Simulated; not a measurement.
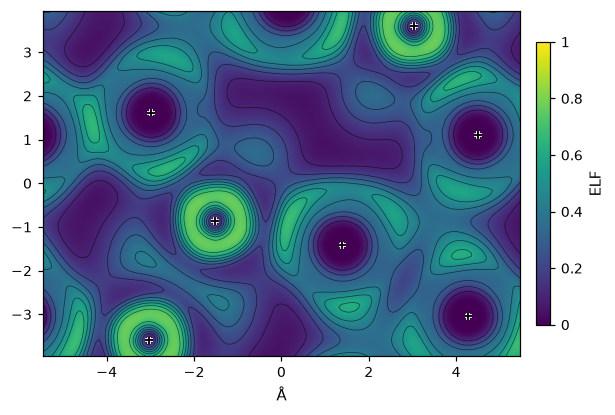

The ELF on a plane through atoms (crosses mark nuclei in the plane).

Level of theory: DFT PBEsol, scalar-relativistic, plane waves, PAW.

Candidates:
A. ScAl₃, a = 4.23 Å, b = 4.23 Å, c = 3.75 Å, α = 90.00°, β = 90.00°, γ = 90.00°. Space group P4/mmm; a structure from a database of computed crystals, not necessarily the ambient phase; changed on purpose from its base cell (strain +0.040 along x and y, -0.080 along z, atoms carried along).
B. NbSb₂, a = 10.23 Å, b = 3.62 Å, c = 8.31 Å, α = 90.00°, β = 120.04°, γ = 90.00°. Space group C2/m.
C. ZrS, a = 5.17 Å, b = 5.17 Å, c = 5.17 Å, α = 90.00°, β = 90.00°, γ = 90.00°. Space group Fm-3m.

Which candidate gave the map?

Candidate B: NbSb₂ on the (010) plane of the conventional cell, which holds Nb and Sb. Nb–Sb (2.89 Å): the ELF peaks at about 0.65 between the atoms. Nb–Sb (2.96 Å): the ELF peaks at about 0.65 between the atoms.

Wall time of the runs: PBEsol single point (2 runs, 4 atoms), 6.6 to 7.3 s each on 2 threads of Arm Neoverse V2; PBEsol cell relaxation (6 atoms), 2 min on 2 threads of Intel Xeon 6975P-C (Granite Rapids). Each time covers all that its run computed. The hosts were shared, and the program was a development build.
